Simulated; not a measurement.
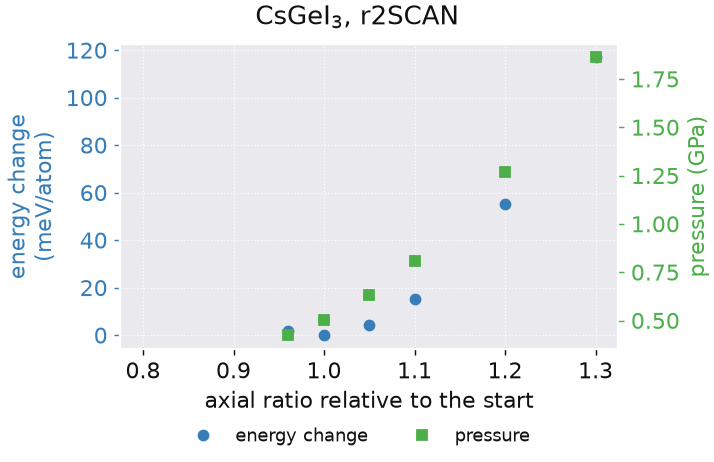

The picture above shows the energy change and pressure against relative axial ratio for CsGeI₃, space group R3m (No. 160).

Starting cell:
```xyz
5
Lattice="4.1791 2.4128 3.5366 -4.1791 2.4128 3.5366 0.0000 -4.8256 3.5366" Properties=species:S:1:pos:R:3 pbc="T T T"
Cs    0.0000    0.0000    0.1061
Ge    0.0000    0.0000    5.7232
I    -2.0553    1.1866    7.1178
I     0.0000   -2.3733    7.1178
I     2.0553    1.1866    7.1178
```

How it was computed, with an electronic-structure code: deformation of a crystal at fixed volume, lengths along the axis scaled against those across it, fractional coordinates fixed, by plane-wave density functional theory with PAW datasets, free energies less that of the undisturbed cell, pressure positive in compression; scalar-relativistic. Level: r2SCAN, no spin polarisation.

wave cutoff 500 eV; k mesh 6×6×6; occupations Gaussian; smearing width 0.05 eV; k shift (0, 0, 0) (mesh steps); start as given; path axial; axis direction (0, 0, 1) (Cartesian unit vector).

The points at relative axial ratio 0.80, 0.85 and 0.92 are left out of the plot. What values does the calculation give there?

| axial ratio relative to the start | energy change (meV/atom) | pressure (GPa) |
| --- | --- | --- |
| 0.80 | 68 | 0.404 |
| 0.85 | 36 | 0.363 |
| 0.92 | 9 | 0.377 |

Keep in mind: reference crystal is not relaxed; the atomic fractions, and in a volume scan the shape, are frozen while scaling, which makes layered, chain and framework solids too stiff.

Cost: 9 of the runs behind this (r2SCAN single point; inputs of 5 atoms) took 63 to 89 s of wall time each (median 66 s), on one thread of Arm Neoverse V1. Launch command: `dft run input.yaml --threads 1 --pin off --max-ram 2560MiB --backend cpu --events-out ev --progress --plain --runs-dir out`. The hosts were shared, and the program was a development build.
